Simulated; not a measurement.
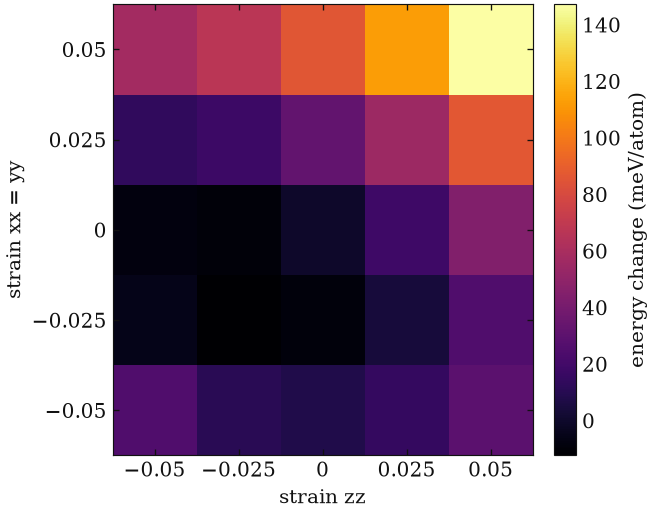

The figure shows the map of the energy change over strain zz and strain xx = yy.

Computed with an electronic-structure code: biaxial strain in the xy plane and strain along z of a crystal, fractional coordinates fixed, by plane-wave density functional theory with PAW datasets, free energies less that of the undisturbed cell, pressure positive in compression. Level: PBEsol, no spin polarisation.

Question: For which of these solids was it computed?
A. Ga, Cmcm (No. 63), 18.7 Å³/atom
B. W₃N₄, Pm-3m (No. 221), 10.4 Å³/atom
C. Y, P6_3/mmc (No. 194), 33.2 Å³/atom

Answer: C, Y: energy change from −12 meV/atom to 147 meV/atom. The others give: W₃N₄, energy change from 0 meV/atom to 324 meV/atom; Ga, energy change from −11.36 meV/atom to 87.88 meV/atom.

For Ga, limits of the calculation: reference crystal is not relaxed.

For Y, limits of the calculation: reference crystal is not relaxed.

Timing: 75 of the runs behind this (PBEsol single point; inputs of 2 to 7 atoms) took 1.5 to 41 s of wall time each (median 9.5 s), on 1 to 2 threads of various AMD EPYC, Arm Neoverse and Intel Xeon processors. The hosts were shared, and the program was a development build.
